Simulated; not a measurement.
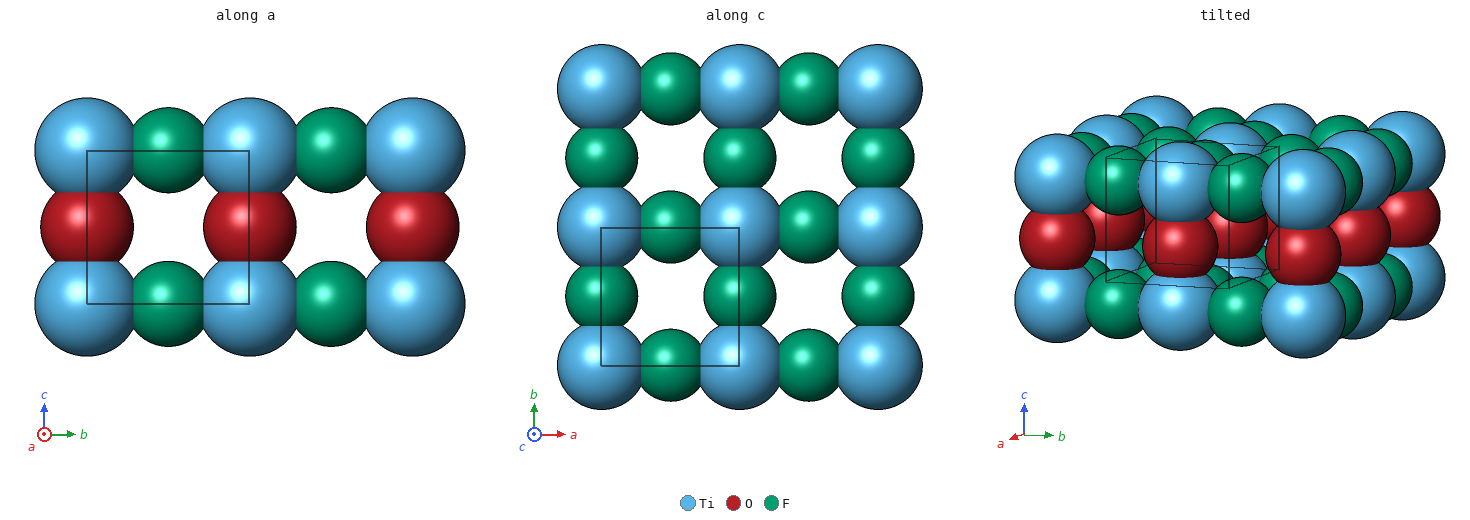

We look at a space-filling model of the crystal along the a axis, along the c axis and slightly off an axis. One conventional unit cell is drawn solid; the view covers 2×2×1 cells. Cell: a = 3.858 Å, b = 3.858 Å, c = 3.640 Å, α = 90.00°, β = 90.00°, γ = 90.00°.

Describe the crystal.

Its composition is TiOF2. The structure has P4/mmm (No. 123) symmetry and a primitive tetragonal lattice. With Z = 1, the cell contains 1 Ti, 1 O, 2 F. Each Ti atom is coordinated by four F and two O in an octahedral arrangement (about 1.9 Å to F, 1.8 Å to O). Around each O lie two Ti in a linear arrangement at about 1.8 Å. Each F atom is coordinated by two Ti in a linear arrangement at about 1.9 Å.

The model was built from a structure listed in the Materials Project. It was relaxed at fixed volume with the program, DFT r2SCAN, scalar-relativistic, plane waves, PAW.

At this level of theory the cell isn't at rest (compressed, at 5 GPa), so its distances can differ from those at equilibrium, the more so the softer the solid.

The r2SCAN fixed-volume relaxation behind this (4 atoms in its input) needed 39 s of wall time on one thread of Arm Neoverse V2. The command was `dft run input.yaml --threads 1 --pin off --max-ram 2560MiB --backend cpu --events-out ev --progress --plain --runs-dir out`. The host was shared with other jobs. The program was a development build.
